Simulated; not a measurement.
# Geometry relaxation, with input and output: SnS$_{2}$ (part 1 of 3)

System: SnS$_{2}$ (slab, 18 atoms in the cell).
Method: DFT PBE+D3(BJ), scalar-relativistic, plane waves, PAW, no spin polarisation.

The structure derives from an entry of the Crystallography Open Database. The input holds or restrains some coordinates. It belongs to a series of runs on one base structure; here: clean slab, lower half held.

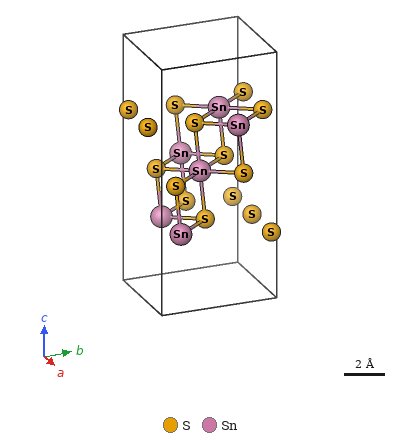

The structure as given in the input (ball-and-stick view of the cell of the calculation, with the vacuum cut short, seen slightly off an axis). An atom can appear more than once, as a periodic image. Near neighbours in the periodic cell (some may lie outside the picture): S has 2 Sn at 2.58 Å; Sn has 5 S at 2.58 Å; S has 3 Sn at 2.58 Å; Sn has 6 S at 2.58 Å.

The input:
```yaml
crystal:
  lattice:
    - [7.339482954, 0.0, 0.0]
    - [-1.8348707385, 6.6135720733, 0.0]
    - [0.0, 0.0, 23.0116424144]
  atoms:
    - { symbol: S, position: [0.489485332, 0.9579413282, 0.3693782411] }
    - { symbol: S, position: [0.989485332, 0.9579413282, 0.3693782411] }
    - { symbol: Sn, position: [0.3077297972, 0.2309191886, 0.3788831762] }
    - { symbol: Sn, position: [0.8077297972, 0.2309191886, 0.3788831762] }
    - { symbol: S, position: [0.6259742623, 0.5038970491, 0.3883881112] }
    - { symbol: S, position: [0.1259742623, 0.5038970491, 0.3883881112] }
    - { symbol: S, position: [0.7972151292, 0.1888605168, 0.4904950649] }
    - { symbol: S, position: [0.2972151292, 0.1888605168, 0.4904950649] }
    - { symbol: Sn, position: [0.6154595943, 0.4618383773, 0.5] }
    - { symbol: Sn, position: [0.1154595943, 0.4618383773, 0.5] }
    - { symbol: S, position: [0.9337040594, 0.7348162377, 0.5095049351] }
    - { symbol: S, position: [0.4337040594, 0.7348162377, 0.5095049351] }
    - { symbol: S, position: [0.1049449264, 0.4197797055, 0.6116118888] }
    - { symbol: S, position: [0.6049449264, 0.4197797055, 0.6116118888] }
    - { symbol: Sn, position: [0.9231893915, 0.6927575659, 0.6211168238] }
    - { symbol: Sn, position: [0.4231893915, 0.6927575659, 0.6211168238] }
    - { symbol: S, position: [0.2414338566, 0.9657354264, 0.6306217589] }
    - { symbol: S, position: [0.7414338566, 0.9657354264, 0.6306217589] }
basis:
  ecutwfc: 420
kpoints:
  mp_grid: { grid: [4, 4, 1] }
hamiltonian:
  xc: pbe
  dispersion: d3bj
scf:
  occupations: { method: gaussian, width: 0.05 }
output:
  forces: true
  eigenvalues: true
  write_density: true
  write_potential: true
  elf: true
  volumetric_format: npy
relax:
  adjacent_minimum: "off"
  f_tol: 0.03
  max_steps: 70
  constraints: [{ sites: [0, 1, 2, 3, 4, 5, 6, 7] }]
efield:
  axis: 3
  dipole_correction: true
  ramp_width: 0.04
```

Launch command:
```bash
dft run input.yaml --threads 4 --pin off --max-ram 10240MiB --backend cpu --events-out ev --progress --plain --runs-dir out
```

The program's output:
```
Engine: dft, x86_64-unknown-linux-gnu
Pseudopotentials: kind: paw
Pseudopotential: S, paw, valence charge 6, recommended cutoff 420 eV (normal), S.paw
Pseudopotential: Sn, paw, valence charge 14, recommended cutoff 420 eV (normal), Sn.paw
Functional definition: PBE
  parameter kappa = 0.804
  parameter beta = 0.06672455060314922
  exchange = pbe_x(kappa = kappa, mu = beta*pi^2/3)
  correlation = pbe_c(beta = beta)
Crystal: 18 atoms, lattice volume = 1116.990 Å³
Basis set: ecut = 420 eV, 21845 PW (Γ), exchange–correlation on 100×96×320 points (8 copies of the dense FFT grid, shifted against one another)
Bands: 96, of which v1, the nominal top of the filled ones, is band 78 counted from 1 (77 counted from 0)
Symmetry: 2 space group operations
k-points: 10 of 16 (time reversal used)
Non-local potential: S, projectors of the file, l = 0: 2, l = 1: 2, l = 2: 2
Non-local potential: Sn, projectors of the file, l = 0: 2, l = 1: 2, l = 2: 2, l = 3: 2
PAW form: soft (Blöchl's): semilocal exchange-correlation on the pseudo side does not see the compensation charge
PAW one-centre angular grid: S, 110 points (default); XC on 64 Gauss nodes
PAW one-centre angular grid: Sn, 590 points (default); XC on 64 Gauss nodes
Initial density: superposition of atomic densities (neutral atoms: chi_scale 0, normalization atom), corrected by the library's trained network
Initial wavefunctions: pseudopotential atomic-orbital guess
Functional: x = pbe(κ = 0.804, μ = 0.2195149727645171), c = pbe(β = 0.06672455060314922)
SCF iter   1: F=—  HF=-46977.759583 eV  |F-HF|=—  |Δ(HF+E_count)|=         —  Δρ=1.35e-3  dr2=2.07e-2  ethr=1.77e-3  p=0.000 e·Å  D=8.82e-13 V/Å  ΔV_dip=-0.00 eV  dr2_dipole=1.21e-11  V_vac-E_F(+/−)=5.29/5.29 eV  ⟨swp⟩=8.2  Hψ=4575  notcnv=0  defer=22
efield: sawtooth ramp at fractional position 0.9800 (placed from the atoms, in the widest stretch of the axis that holds none; the zero of the levels goes with the place), width 0.0400; the density the first Hamiltonian is built on has a dipole p = 0.000 e·Å; the dipole correction subtracts the counter field D = 8.82e-13 V/Å, which shifts the + side's vacuum level by -0.00 eV against the − side's; the planar-averaged density in the ramp window peaks in size at 1.8e-6 e/Å³
preconditioner: auto → Resta (q_TF=auto, 1.965 Å⁻¹)  ε∞=1.9  [insulator: Δε(μ)=0.870 eV  Ē_g=14.935 eV  σ=0.050 eV  W_gap=1.00  n_scr=150 (ndim 8)  ℏωp=13.9 eV  f_vac=0.587  D(μ)=0.00/eV (n_scr^D=0)  ε∞_Penn≈1.9  vacuum switching on, ρ_ref=1.6e-2 e/Å³]
SCF iter   2: F=—  HF=-46977.749176 eV  |F-HF|=—  |Δ(HF+E_count)|=   1.04e-2  Δρ=6.19e-4  dr2=4.22e-3  ethr=1.33e-5  p=-0.000 e·Å  D=-1.58e-6 V/Å  ΔV_dip=0.00 eV  dr2_dipole=9.73e-10  V_vac-E_F(+/−)=5.29/5.29 eV  ⟨swp⟩=2.0  Hψ=1896  notcnv=0  defer=65
SCF iter   3: F=—  HF=-46977.749722 eV  |F-HF|=—  |Δ(HF+E_count)|=   5.45e-4  Δρ=2.61e-4  dr2=1.50e-3  ethr=2.70e-6  p=-0.000 e·Å  D=-6.81e-6 V/Å  ΔV_dip=0.00 eV  dr2_dipole=1.29e-8  V_vac-E_F(+/−)=5.28/5.28 eV  ⟨swp⟩=3.0  Hψ=1620  notcnv=0  defer=65
SCF iter   4: F=—  HF=-46977.750018 eV  |F-HF|=—  |Δ(HF+E_count)|=   2.96e-4  Δρ=9.87e-5  dr2=1.87e-4  ethr=9.58e-7  p=0.000 e·Å  D=1.18e-5 V/Å  ΔV_dip=-0.00 eV  dr2_dipole=3.22e-8  V_vac-E_F(+/−)=5.29/5.29 eV  ⟨swp⟩=2.0  Hψ=1173  notcnv=0  defer=65
iter 5 did not close the SCF: its close was put off for the readings that it lacked (scf_convergence_deferred on its scf_iter line)
SCF iter   5: F=-46977.750073 eV  HF=-46977.750063 eV  |F-HF|=1.02e-5  |Δ(HF+E_count)|=   4.49e-5  Δρ=3.80e-5  dr2=1.62e-5  ethr=1.20e-7  p=-0.000 e·Å  D=-1.26e-5 V/Å  ΔV_dip=0.00 eV  dr2_dipole=4.16e-8  V_vac-E_F(+/−)=5.28/5.28 eV  ⟨swp⟩=2.1  Hψ=1244  notcnv=0  defer=65
SCF iter   6: F=-46977.750071 eV  HF=-46977.750081 eV  |F-HF|=9.21e-6  |Δ(HF+E_count)|=   1.79e-5  Δρ=1.95e-5  dr2=1.17e-5  ethr=1.04e-8  p=0.000 e·Å  D=3.47e-5 V/Å  ΔV_dip=-0.00 eV  dr2_dipole=2.94e-7  V_vac-E_F(+/−)=5.28/5.28 eV  ⟨swp⟩=25.1  Hψ=11076  notcnv=0
SCF 1 converged in 6 iterations: F = -46977.750071 eV  dr2 = 1.17e-5
  greatest PAW one-centre occupation: 0.993 electrons in one spin orbital (limit 2), on the Sn atom at site 9 (counted from 0), in its partial waves of l = 2
relax step   1: F+E_penalty+E_count = -46977.75007135 eV  Δ(F+E_penalty+E_count) = +0.000e0 eV  max|allowed force component| = 1.645e0 eV/Å  Δτ_max = 0.0000 Å  (6 SCF iters, dr2 threshold 2.25e-5 eV, accepted)
Initial density: handed on by an earlier stage of this run
Initial wavefunctions: those handed on with the density
iter 1 solved again at ethr=2.82e-4 eV; its pass at ethr=3.10e-3 eV (dr2=4.39e-1 eV) is discarded
SCF iter   1: F=—  HF=-46978.517666 eV  |F-HF|=—  |Δ(HF+E_count)|=         —  Δρ=4.77e-3  dr2=4.39e-1  ethr=2.82e-4  p=0.000 e·Å  D=3.47e-5 V/Å  ΔV_dip=-0.00 eV  dr2_dipole=2.79e-2  V_vac-E_F(+/−)=5.30/5.30 eV  ⟨swp⟩=1.2  Hψ=3957  notcnv=0  defer=97
efield: sawtooth ramp at fractional position 0.9800 (handed on by an earlier solve), width 0.0400; the density the first Hamiltonian is built on has a dipole p = 0.000 e·Å; the dipole correction subtracts the counter field D = 3.47e-5 V/Å, which shifts the + side's vacuum level by -0.00 eV against the − side's; the planar-averaged density in the ramp window peaks in size at 8.7e-9 e/Å³
preconditioner: auto → Resta (q_TF=auto, 1.965 Å⁻¹)  ε∞=1.9  [insulator: Δε(μ)=1.002 eV  Ē_g=15.031 eV  σ=0.050 eV  W_gap=1.00  n_scr=150 (ndim 8)  ℏωp=13.9 eV  f_vac=0.586  D(μ)=0.00/eV (n_scr^D=0)  ε∞_Penn≈1.9  vacuum switching on, ρ_ref=1.6e-2 e/Å³]
SCF iter   2: F=—  HF=-46978.443028 eV  |F-HF|=—  |Δ(HF+E_count)|=   7.46e-2  Δρ=3.00e-3  dr2=2.44e-1  ethr=2.82e-4  p=-0.167 e·Å  D=-2.70e-2 V/Å  ΔV_dip=0.62 eV  dr2_dipole=4.53e-2  V_vac-E_F(+/−)=5.77/5.15 eV  ⟨swp⟩=3.0  Hψ=1310  notcnv=0  defer=97
SCF iter   3: F=—  HF=-46978.410295 eV  |F-HF|=—  |Δ(HF+E_count)|=   3.27e-2  Δρ=1.56e-3  dr2=6.36e-2  ethr=1.56e-4  p=-0.028 e·Å  D=-4.48e-3 V/Å  ΔV_dip=0.10 eV  dr2_dipole=1.80e-2  V_vac-E_F(+/−)=5.43/5.33 eV  ⟨swp⟩=3.0  Hψ=1368  notcnv=0  defer=120
SCF iter   4: F=—  HF=-46978.401551 eV  |F-HF|=—  |Δ(HF+E_count)|=   8.74e-3  Δρ=8.09e-4  dr2=2.02e-2  ethr=4.08e-5  p=-0.096 e·Å  D=-1.56e-2 V/Å  ΔV_dip=0.36 eV  dr2_dipole=2.68e-4  V_vac-E_F(+/−)=5.60/5.24 eV  ⟨swp⟩=2.0  Hψ=1094  notcnv=0  defer=120
SCF iter   5: F=—  HF=-46978.397885 eV  |F-HF|=—  |Δ(HF+E_count)|=   3.67e-3  Δρ=2.57e-4  dr2=9.13e-4  ethr=1.29e-5  p=-0.091 e·Å  D=-1.47e-2 V/Å  ΔV_dip=0.34 eV  dr2_dipole=3.75e-7  V_vac-E_F(+/−)=5.61/5.27 eV  ⟨swp⟩=2.0  Hψ=1155  notcnv=0  defer=120
SCF iter   6: F=-46978.397919 eV  HF=-46978.397919 eV  |F-HF|=2.56e-7  |Δ(HF+E_count)|=   3.33e-5  Δρ=8.48e-5  dr2=8.04e-5  ethr=6.41e-8  p=-0.092 e·Å  D=-1.49e-2 V/Å  ΔV_dip=0.34 eV  dr2_dipole=2.79e-7  V_vac-E_F(+/−)=5.61/5.27 eV  ⟨swp⟩=26.1  Hψ=11986  notcnv=0
SCF 2 converged in 6 iterations: F = -46978.397919 eV  dr2 = 8.04e-5
relax step   2: F+E_penalty+E_count = -46978.39791876 eV  Δ(F+E_penalty+E_count) = -6.478e-1 eV  max|allowed force component| = 4.797e-1 eV/Å  Δτ_max = 0.1947 Å  (6 SCF iters, dr2 threshold 1.00e-4 eV, accepted)
SCF iter   1: F=—  HF=-46978.529312 eV  |F-HF|=—  |Δ(HF+E_count)|=         —  Δρ=3.99e-3  dr2=1.29e-1  ethr=2.29e-3  p=-0.092 e·Å  D=-1.49e-2 V/Å  ΔV_dip=0.34 eV  dr2_dipole=6.91e-5  V_vac-E_F(+/−)=5.63/5.28 eV  ⟨swp⟩=4.6  Hψ=2656  notcnv=0  defer=86
efield: sawtooth ramp at fractional position 0.9800 (handed on by an earlier solve), width 0.0400; the density the first Hamiltonian is built on has a dipole p = -0.092 e·Å; the dipole correction subtracts the counter field D = -1.49e-2 V/Å, which shifts the + side's vacuum level by +0.34 eV against the − side's; the planar-averaged density in the ramp window peaks in size at 3.2e-8 e/Å³
preconditioner: auto → Resta (q_TF=auto, 1.965 Å⁻¹)  ε∞=1.9  [insulator: Δε(μ)=0.949 eV  Ē_g=15.009 eV  σ=0.050 eV  W_gap=1.00  n_scr=150 (ndim 8)  ℏωp=13.9 eV  f_vac=0.582  D(μ)=0.00/eV (n_scr^D=0)  ε∞_Penn≈1.9  vacuum switching on, ρ_ref=1.6e-2 e/Å³]
SCF iter   2: F=—  HF=-46978.505970 eV  |F-HF|=—  |Δ(HF+E_count)|=   2.33e-2  Δρ=2.05e-3  dr2=3.05e-2  ethr=8.26e-5  p=-0.102 e·Å  D=-1.66e-2 V/Å  ΔV_dip=0.38 eV  dr2_dipole=1.59e-4  V_vac-E_F(+/−)=5.69/5.31 eV  ⟨swp⟩=2.0  Hψ=1345  notcnv=0  defer=120
SCF iter   3: F=—  HF=-46978.506297 eV  |F-HF|=—  |Δ(HF+E_count)|=   3.27e-4  Δρ=7.76e-4  dr2=2.95e-2  ethr=1.96e-5  p=-0.125 e·Å  D=-2.03e-2 V/Å  ΔV_dip=0.47 eV  dr2_dipole=2.30e-3  V_vac-E_F(+/−)=5.71/5.24 eV  ⟨swp⟩=2.1  Hψ=1291  notcnv=0  defer=120
SCF iter   4: F=—  HF=-46978.501598 eV  |F-HF|=—  |Δ(HF+E_count)|=   4.70e-3  Δρ=2.13e-4  dr2=1.86e-3  ethr=1.89e-5  p=-0.097 e·Å  D=-1.56e-2 V/Å  ΔV_dip=0.36 eV  dr2_dipole=6.55e-4  V_vac-E_F(+/−)=5.67/5.31 eV  ⟨swp⟩=2.0  Hψ=1127  notcnv=0  defer=120
SCF iter   5: F=—  HF=-46978.501741 eV  |F-HF|=—  |Δ(HF+E_count)|=   1.43e-4  Δρ=1.09e-4  dr2=3.04e-4  ethr=1.19e-6  p=-0.111 e·Å  D=-1.80e-2 V/Å  ΔV_dip=0.41 eV  dr2_dipole=7.26e-5  V_vac-E_F(+/−)=5.70/5.29 eV  ⟨swp⟩=2.0  Hψ=1258  notcnv=0  defer=120
SCF iter   6: F=—  HF=-46978.501718 eV  |F-HF|=—  |Δ(HF+E_count)|=   2.26e-5  Δρ=5.25e-5  dr2=3.33e-5  ethr=1.95e-7  p=-0.107 e·Å  D=-1.74e-2 V/Å  ΔV_dip=0.40 eV  dr2_dipole=1.49e-7  V_vac-E_F(+/−)=5.69/5.29 eV  ⟨swp⟩=2.0  Hψ=1188  notcnv=0  defer=120
SCF iter   7: F=-46978.501724 eV  HF=-46978.501723 eV  |F-HF|=1.62e-6  |Δ(HF+E_count)|=   4.44e-6  Δρ=2.03e-5  dr2=3.62e-6  ethr=9.22e-9  p=-0.107 e·Å  D=-1.73e-2 V/Å  ΔV_dip=0.40 eV  dr2_dipole=8.91e-10  V_vac-E_F(+/−)=5.69/5.29 eV  ⟨swp⟩=23.5  Hψ=11134  notcnv=0
SCF 3 converged in 7 iterations: F = -46978.501724 eV  dr2 = 3.62e-6
relax step   3: F+E_penalty+E_count = -46978.50172414 eV  Δ(F+E_penalty+E_count) = -1.038e-1 eV  max|allowed force component| = 3.531e-1 eV/Å  Δτ_max = 0.1991 Å  (7 SCF iters, dr2 threshold 1.44e-5 eV, accepted)
SCF iter   1: F=—  HF=-46978.570246 eV  |F-HF|=—  |Δ(HF+E_count)|=         —  Δρ=3.40e-3  dr2=1.07e-1  ethr=6.35e-4  p=-0.107 e·Å  D=-1.73e-2 V/Å  ΔV_dip=0.40 eV  dr2_dipole=5.61e-4  V_vac-E_F(+/−)=5.70/5.30 eV  ⟨swp⟩=5.1  Hψ=2587  notcnv=0  defer=119
efield: sawtooth ramp at fractional position 0.9800 (handed on by an earlier solve), width 0.0400; the density the first Hamiltonian is built on has a dipole p = -0.107 e·Å; the dipole correction subtracts the counter field D = -1.73e-2 V/Å, which shifts the + side's vacuum level by +0.40 eV against the − side's; the planar-averaged density in the ramp window peaks in size at 1.9e-8 e/Å³
preconditioner: auto → Resta (q_TF=auto, 1.965 Å⁻¹)  ε∞=1.9  [insulator: Δε(μ)=0.984 eV  Ē_g=15.017 eV  σ=0.050 eV  W_gap=1.00  n_scr=150 (ndim 8)  ℏωp=13.9 eV  f_vac=0.581  D(μ)=0.00/eV (n_scr^D=0)  ε∞_Penn≈1.9  vacuum switching on, ρ_ref=1.6e-2 e/Å³]
SCF iter   2: F=—  HF=-46978.547511 eV  |F-HF|=—  |Δ(HF+E_count)|=   2.27e-2  Δρ=1.72e-3  dr2=2.64e-2  ethr=6.88e-5  p=-0.087 e·Å  D=-1.41e-2 V/Å  ΔV_dip=0.32 eV  dr2_dipole=1.91e-3  V_vac-E_F(+/−)=5.67/5.35 eV  ⟨swp⟩=2.0  Hψ=1375  notcnv=0  defer=120
SCF iter   3: F=—  HF=-46978.548583 eV  |F-HF|=—  |Δ(HF+E_count)|=   1.07e-3  Δρ=7.34e-4  dr2=3.41e-2  ethr=1.69e-5  p=-0.156 e·Å  D=-2.53e-2 V/Å  ΔV_dip=0.58 eV  dr2_dipole=1.10e-2  V_vac-E_F(+/−)=5.82/5.23 eV  ⟨swp⟩=2.0  Hψ=1273  notcnv=0  defer=120
SCF iter   4: F=—  HF=-46978.543281 eV  |F-HF|=—  |Δ(HF+E_count)|=   5.30e-3  Δρ=2.57e-4  dr2=2.44e-3  ethr=1.69e-5  p=-0.102 e·Å  D=-1.65e-2 V/Å  ΔV_dip=0.38 eV  dr2_dipole=6.40e-4  V_vac-E_F(+/−)=5.71/5.33 eV  ⟨swp⟩=2.0  Hψ=1101  notcnv=0  defer=120
SCF iter   5: F=—  HF=-46978.543161 eV  |F-HF|=—  |Δ(HF+E_count)|=   1.20e-4  Δρ=1.15e-4  dr2=2.26e-4  ethr=1.57e-6  p=-0.113 e·Å  D=-1.84e-2 V/Å  ΔV_dip=0.42 eV  dr2_dipole=7.92e-6  V_vac-E_F(+/−)=5.74/5.32 eV  ⟨swp⟩=2.0  Hψ=1196  notcnv=0  defer=120
SCF iter   6: F=—  HF=-46978.543164 eV  |F-HF|=—  |Δ(HF+E_count)|=   3.02e-6  Δρ=4.36e-5  dr2=1.59e-5  ethr=1.45e-7  p=-0.112 e·Å  D=-1.81e-2 V/Å  ΔV_dip=0.42 eV  dr2_dipole=3.76e-8  V_vac-E_F(+/−)=5.74/5.32 eV  ⟨swp⟩=2.0  Hψ=1233  notcnv=0  defer=120
SCF iter   7: F=-46978.543171 eV  HF=-46978.543171 eV  |F-HF|=3.74e-8  |Δ(HF+E_count)|=   7.45e-6  Δρ=1.41e-5  dr2=2.38e-6  ethr=6.80e-9  p=-0.112 e·Å  D=-1.81e-2 V/Å  ΔV_dip=0.42 eV  dr2_dipole=4.13e-8  V_vac-E_F(+/−)=5.74/5.32 eV  ⟨swp⟩=23.1  Hψ=10549  notcnv=0
SCF 4 converged in 7 iterations: F = -46978.543171 eV  dr2 = 2.38e-6
  Residual-converged pass: ⟨swp⟩=1.1  Hψ=1001  notcnv=0  max |occ|·‖R‖ = 6.4e-9 eV (tolerance 1.0e-8 eV)  dr2=2.38e-6  dr2_onsite=5.75e-8  max |Δocc| = 1.3e-55
relax step   4: F+E_penalty+E_count = -46978.54317149 eV  Δ(F+E_penalty+E_count) = -4.145e-2 eV  max|allowed force component| = 8.929e-2 eV/Å  Δτ_max = 0.1922 Å  (7 SCF iters, dr2 threshold 1.06e-5 eV, accepted)
```

Timing: a run of the PBE+D3(BJ) relaxation behind this (18 atoms in its input) needed 2.6 min of wall time on 4 threads of Intel Xeon Platinum 8259CL (Skylake/Cascade Lake), with a peak memory of 2.7 GiB. The host was shared, and the program was a development build.
